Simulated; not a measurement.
## Geometry relaxation of Ti$_{3}$Al (part 2 of 2)

Ti$_{3}$Al (P-6m2, 4 atoms in the cell); DFT PBEsol, scalar-relativistic, plane waves, PAW, PAW set soft_1, no spin polarisation; cutoff 520 eV, 18×18×6 k-mesh, Gaussian smearing of 0.1 eV. The structure derives from a Materials Project entry.

Geometry of the input (Å; fractional positions):
```
2.9275  0.0000  0.0000
-1.4638  2.5353  0.0000
0.0000  0.0000  9.2264
Ti 0.6667  0.3333  0.0000
Ti 0.3333  0.6667  0.7506
Ti 0.3333  0.6667  0.2494
Al 0.6667  0.3333  0.5000
```

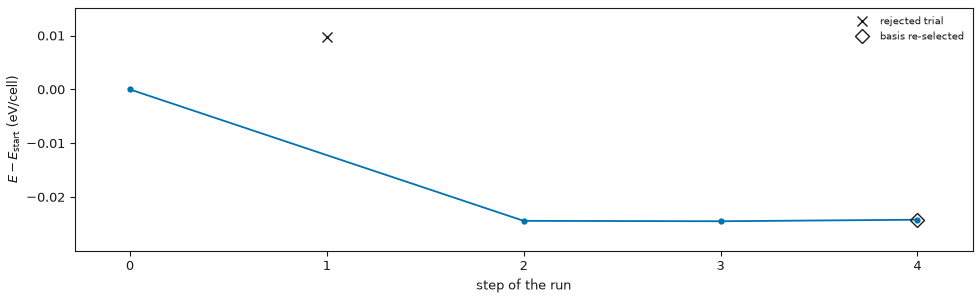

*Progress of the relaxation, step by step (the first geometry is step 0 here and step 1 in the log).*

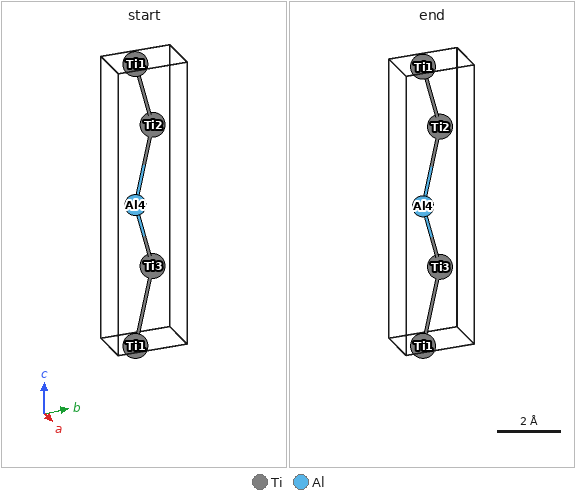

*Before (left) and after (right) the relaxation, at one scale (ball-and-stick view of the cell of the calculation, seen slightly off an axis).*

The largest moves relative to the cell, 0.005 Å, are those of Ti2 and Ti3. Al stays in place. Cell: a = b 2.928 → 2.895 Å (−1.1 %), c 9.226 → 9.138 Å (−1.0 %). Volume −3.1 %. Distances before and after: Ti1–Ti2 2.855 → 2.822 Å, Ti1–Ti1 2.928 → 2.895 Å, Al4–Al4 2.928 → 2.895 Å, Ti2–Al4 2.864 → 2.840 Å. The space group stays P-6m2 (No. 187). The energy falls by 24.5 meV per cell of the calculation in 3 geometry steps. Largest force component: 0.066 eV/Å at the start, 0.00011 eV/Å at the end. Pressure: −3.50 GPa at the start and −0.01 GPa at the end. The line search rejected the trial step at point 1 (counted from 0) and went back. A last SCF at the same geometry on a re-selected plane-wave basis shifts the energy by +0.3 meV per cell of the calculation. (Atoms are counted from 1 in the order of the input.)

```
basis re-selected at this cell: Δ(F+E_penalty+E_count) = +2.825e-4 eV, ΔP = -0.003 GPa vs the last step (what re-selecting the basis moved, of the pressure what is left beyond the Pulay correction that the steps carried, after the strain that the cell walked since its last selection, with what the two solves' SCF thresholds leave and, on support functions, any second-order correction that the steps lacked; it is no measure of the basis error at this ecutwfc). This SCF's stress stands 7.99e-3 GPa from its target on what of the cell is left free (relax.cell.stress_tol is 5.00e-2 GPa) and its largest allowed force component is 1.14e-4 eV/Å (relax.f_tol is 5.00e-3 eV/Å): within both
SCF converged after 9 iterations
Free energy (F): -7946.776745 eV
Harris-Foulkes:  -7946.776745 eV  (|F-HF|=3.64e-12)
Internal energy: -7946.758587 eV  (E = F + TS)
E sigma→0 (E₀):  -7946.767666 eV
Entropy (-TS):   -0.018158 eV (-4.539 meV/atom)
Fermi energy:    12.071741 eV
--- Per-component energies (eV) ---
  E_band       = -485.527844
  E_kinetic    = 866.688772
  E_local      = -3675.233752  (includes V_loc(G=0)·N_el)
  E_nonlocal   = 196.019094
  E_hartree    = 1558.170306
  E_xc         = -383.674411
  E_vxc        = -464.970504  (∫ρ·V_xc dr)
  E_paw        = -3508.676631  (= ΣΔE_a)
  E_vpaw       = -524.371979  (= ΣTr[D̂ρ^β])
  E_aug_tail   = -0.000088  (compensation charges beyond the density's cutoff)
  E_ewald      = -3000.489171
  E_core_change = 0.437293  (= ΣΔE_core)
  E_smearing   = -0.018158  (= −TS)
  E_closure    = -0.000000  (closes the sum)
  Σ components = -7946.776745   (vs F -7946.776745, Δ=0.00e0)
--- Forces (eV/Å), atoms counted from 1 ---
  atom   1  Ti     0.00000000    -0.00000000    -0.00000000
  atom   2  Ti    -0.00000000     0.00000000    -0.00011433
  atom   3  Ti     0.00000000     0.00000000     0.00011433
  atom   4  Al    -0.00000000     0.00000000     0.00000000
  max |Σ_I F_I| component: 2.78e-17 eV/Å
--- Stress (GPa, compression-positive) ---
       -0.006137      -0.000000       0.000000
       -0.000000      -0.006137       0.000000
        0.000000       0.000000      -0.007989
  P = ⅓ Tr σ = -0.0068 GPa (-0.068 kbar)
--- Band table (eV; the first three rows and the last of 148) ---
  k-point 0: bands = ["-44.3173", "-44.2618", "-44.1912", "-20.9910", "-20.7074", "-20.3811", "-20.3461", "-20.3461", "-20.3033", "-20.3033", "-20.2582", "-20.2582", "3.5336", "6.9802", "7.2250", "9.5466", "11.2963", "12.6122", "12.8456", "12.9251", "12.9251", "13.0184", "13.0184", "13.3466"]
  k-point 1: bands = ["-44.3173", "-44.2619", "-44.1912", "-20.9913", "-20.7067", "-20.3815", "-20.3461", "-20.3461", "-20.3033", "-20.3033", "-20.2582", "-20.2582", "3.5439", "6.6455", "7.6557", "9.4712", "11.2252", "12.5960", "12.8565", "12.9259", "12.9259", "13.0165", "13.0165", "13.3489"]
  k-point 2: bands = ["-44.3172", "-44.2619", "-44.1912", "-20.9920", "-20.7053", "-20.3822", "-20.3461", "-20.3461", "-20.3033", "-20.3033", "-20.2582", "-20.2582", "3.5652", "6.3575", "8.2218", "9.2301", "11.0894", "12.5687", "12.8750", "12.9275", "12.9275", "13.0128", "13.0128", "13.3535"]
  k-point 147: bands = ["-44.1635", "-44.1635", "-44.1482", "-20.8298", "-20.8193", "-20.7763", "-20.6800", "-20.6767", "-20.6087", "-20.5752", "-20.4547", "-20.4386", "10.0563", "10.0600", "10.3099", "10.6999", "10.8651", "10.8840", "11.1860", "11.4066", "11.9833", "12.1054", "12.1904", "13.8836"]
--- Relaxed structure (4 steps of the walk, 3 accepted, 1 SCFs on fresh bases) ---
  F+E_penalty+E_count = -7946.77674452 eV   max|allowed force component| = 1.143e-4 eV/Å   (the final SCF, on the basis selected at the relaxed cell)
  cell:  # Å, volume = 66.3495 Å³
    - [2.895475644881652, -2.85513160355905e-11, 1.1101806289524985e-18]
    - [-1.4477378224160997, 2.507555464520916, -5.550903144667687e-19]
    - [3.498814906219339e-18, 1.266782208628013e-34, 9.138335012182255]
  atoms:
    - { symbol: Ti, position: [0.6666666666666665, 0.33333333333333326, 2.407412430484045e-35] }
    - { symbol: Ti, position: [0.33333333333333326, 0.6666666666666665, 0.751173207158959] }
    - { symbol: Ti, position: [0.33333333333333326, 0.6666666666666665, 0.2488267928410409] }
    - { symbol: Al, position: [0.6666666666666665, 0.33333333333333326, 0.49999999999999994] }
```

## Trajectory as extended XYZ (Å, eV, eV/Å), 5 frames, from step=1 to step=5
```
4
Lattice="2.9275 0.0000 0.0000 -1.4638 2.5353 0.0000 0.0000 0.0000 9.2264" Properties=species:S:1:pos:R:3:forces:R:3 step=1 energy=-7946.75252 pressure_GPa=-3.50
Ti    1.4638    0.8451    0.0000    0.0000   0.0000   0.0000
Ti    0.0000    1.6902    6.9253    0.0000   0.0000   0.0660
Ti    0.0000    1.6902    2.3011    0.0000   0.0000  -0.0660
Al    1.4638    0.8451    4.6132    0.0000   0.0000   0.0000
4
Lattice="2.8565 0.0000 0.0000 -1.4282 2.4738 0.0000 0.0000 0.0000 9.0518" Properties=species:S:1:pos:R:3:forces:R:3 step=2 energy=-7946.74277 pressure_GPa=4.57 accepted=F
Ti    1.4282    0.8246    0.0000    0.0000   0.0000   0.0000
Ti    0.0000    1.6492    6.8096    0.0000   0.0000  -0.1309
Ti    0.0000    1.6492    2.2422    0.0000   0.0000   0.1309
Al    1.4282    0.8246    4.5259    0.0000   0.0000   0.0000
4
Lattice="2.8971 0.0000 0.0000 -1.4485 2.5090 0.0000 0.0000 0.0000 9.1412" Properties=species:S:1:pos:R:3:forces:R:3 step=3 energy=-7946.77695 pressure_GPa=-0.17
Ti    1.4485    0.8363    0.0000    0.0000   0.0000   0.0000
Ti    0.0000    1.6726    6.8657    0.0000   0.0000   0.0087
Ti    0.0000    1.6726    2.2754    0.0000   0.0000  -0.0087
Al    1.4485    0.8363    4.5706    0.0000   0.0000   0.0000
4
Lattice="2.8955 0.0000 0.0000 -1.4477 2.5076 0.0000 0.0000 0.0000 9.1383" Properties=species:S:1:pos:R:3:forces:R:3 step=4 energy=-7946.77703 pressure_GPa=-0.00
Ti    1.4477    0.8359    0.0000    0.0000   0.0000   0.0000
Ti    0.0000    1.6717    6.8645    0.0000   0.0000  -0.0002
Ti    0.0000    1.6717    2.2739    0.0000   0.0000   0.0002
Al    1.4477    0.8359    4.5692    0.0000   0.0000   0.0000
4
Lattice="2.8955 0.0000 0.0000 -1.4477 2.5076 0.0000 0.0000 0.0000 9.1383" Properties=species:S:1:pos:R:3:forces:R:3 step=5 energy=-7946.77675 pressure_GPa=-0.01
Ti    1.4477    0.8359    0.0000    0.0000   0.0000   0.0000
Ti    0.0000    1.6717    6.8645    0.0000   0.0000  -0.0001
Ti    0.0000    1.6717    2.2739    0.0000   0.0000   0.0001
Al    1.4477    0.8359    4.5692    0.0000   0.0000   0.0000
```

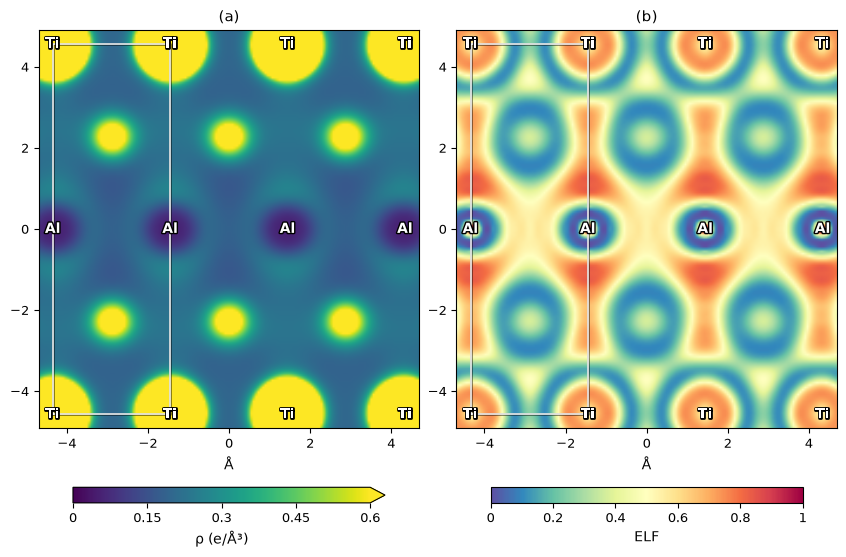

*(a) valence electron density; (b) electron localisation function on the (010) plane of the conventional cell.*

Atoms in the plane: Ti and Al. Al–Al (2.90 Å): ρ at the midpoint is about 0.19 e/Å³; the ELF is about 0.55 at the midpoint (nearly free electrons, as in a simple metal). Ti–Ti (2.90 Å): the density is about 0.2 e/Å³ at the midpoint; the ELF is about 0.25 at the midpoint (no shared electron pair). Away from the nuclei the density in this plane falls to 0.16 e/Å³ at its lowest.The strong features right at Ti lie inside the PAW spheres (semicore, d or f shells) and say nothing about bonding. The plotted fields are those of the smooth pseudo-waves, so they aren't physical inside the PAW spheres.

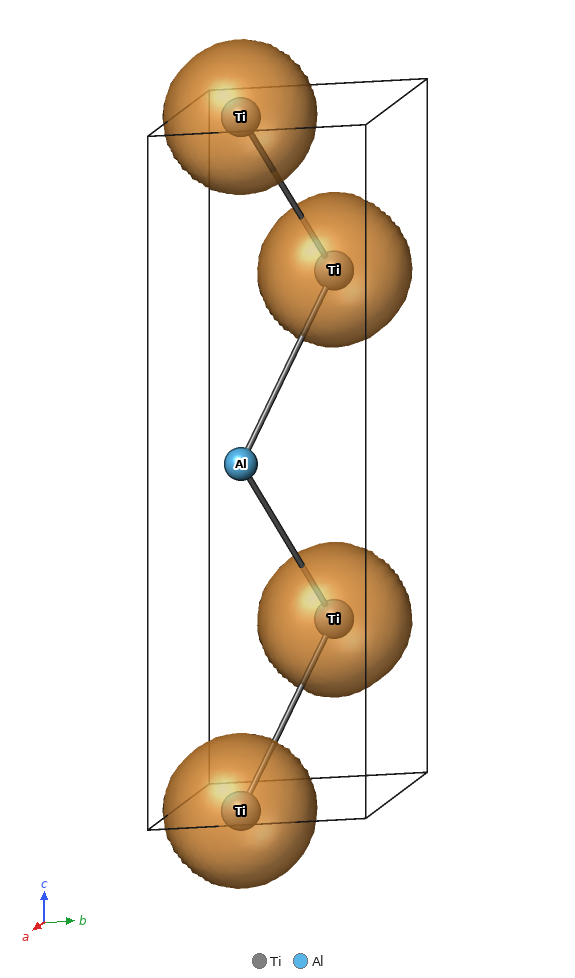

*Isosurface of the valence charge density (pseudo) at 0.4 e/Å³ (orange), seen slightly off an axis. Sticks mark near contacts. The outline is the cell set on symmetry axes.*

At this value the density breaks into separate islands; it holds about 70 % of the electrons treated as valence (semicore included). It is pinched off along the Ti–Ti (2.82 Å), Ti–Al (2.84 Å), Al–Al (2.90 Å) and Ti–Ti (2.90 Å) contacts. On the grid the lowest density along these lines, outside the cores, is 0.2 e/Å³ (Ti–Ti, 2.82 Å), 0.21 e/Å³ (Ti–Al, 2.84 Å), 0.19 e/Å³ (Al–Al, 2.90 Å) and 0.2 e/Å³ (Ti–Ti, 2.90 Å).

## Summary

```tsv
quantity	value
outcome	converged
space group (tolerance 0.01 Å)	P-6m2 (187)
electrons treated	39
free energy	−7946.7767 eV
Fermi energy	12.072 eV
gap on the k-point mesh	none (metallic)
pressure	−0.01 GPa
final volume	66.35 Å³
largest force (length of the vector) at the end	under 0.001 eV/Å
final cell	a = 2.895 Å, b = 2.895 Å, c = 9.138 Å, α = 90.00°, β = 90.00°, γ = 120.00°
hardware	2 threads of Arm Neoverse N1, 98 GiB of memory available, shared host
wall time	2.5 min (CPU time 5 min)
peak memory	0.55 GiB
```

Warnings of the run: the PAW datasets were made with another functional.
